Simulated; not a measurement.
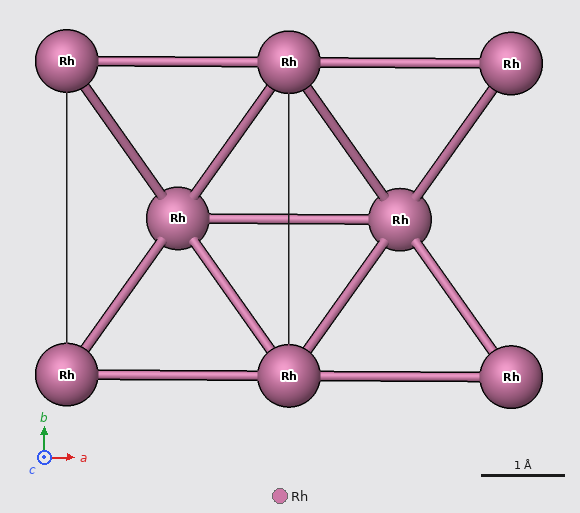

Solid Rh (set up in C2/m), before the relaxation. A ball-and-stick model of the reduced cell, repeated 2 × 1 × 1 with one cell outlined, seen along the c axis. Lengths and directions refer to the drawn axes.

Case: film's bulk on the substrate's plane, third vector and atoms relaxed.

Theory: DFT PBE, scalar-relativistic, plane waves, PAW.

Input file:
```yaml
crystal:
  lattice:
    - [4.6433174443, 0.0, 0.0]
    - [0.0, 5.5086216249, 0.0]
    - [-1.5477724814, 0.0, 2.2022913279]
  atoms:
    - { symbol: Rh, position: [0.0, 0.5, 0.0] }
    - { symbol: Rh, position: [0.5, 0.75, 0.0] }
    - { symbol: Rh, position: [0.0, 0.0, 0.0] }
    - { symbol: Rh, position: [0.5, 0.25, 0.0] }
basis:
  ecutwfc: 420
kpoints:
  mp_grid: { grid: [8, 7, 16] }
hamiltonian:
  xc: pbe
scf:
  occupations: { method: gaussian, width: 0.1 }
output:
  forces: true
  stress: true
  eigenvalues: true
relax:
  adjacent_minimum: "off"
  f_tol: 0.01
  max_steps: 50
  cell: { fix: [a, b, gamma], stress_tol: 0.1 }
```

Run as
```bash
dft run input.yaml --threads 8 --pin off --max-ram 20480MiB --backend cpu --events-out ev --progress --plain --runs-dir out
```

> Where does the relaxation end?

The atoms keep their places relative to the cell (all moves are under 0.005 Å). Cell: a 2.692 → 2.705 Å (+0.5 %), b 3.799 → 3.790 Å (−0.2 %), c unchanged at 5.509 Å. Volume +0.2 %. Near-neighbour distances that change, for instance: Rh1–Rh1 2.692 → 2.705 Å. The space group, which depends on the tolerance, stays C2/m (No. 12). After 2 accepted moves (3 points after the start) the energy has fallen by 0.4 meV per atom. All forces vanish by symmetry, so only the cell relaxes. The pressure goes from −0.50 to −1.11 GPa. At 1 point the geometry stayed and the basis and grid were re-selected for the new cell (energy shift of less than 0.05 meV per atom at most each time).

Cost: the PBE cell relaxation behind this (4 atoms in its input) took 18 s of wall time on 8 threads of Arm Neoverse V1, with a peak memory of 0.76 GiB. The host was shared with other jobs. The program was a development build.
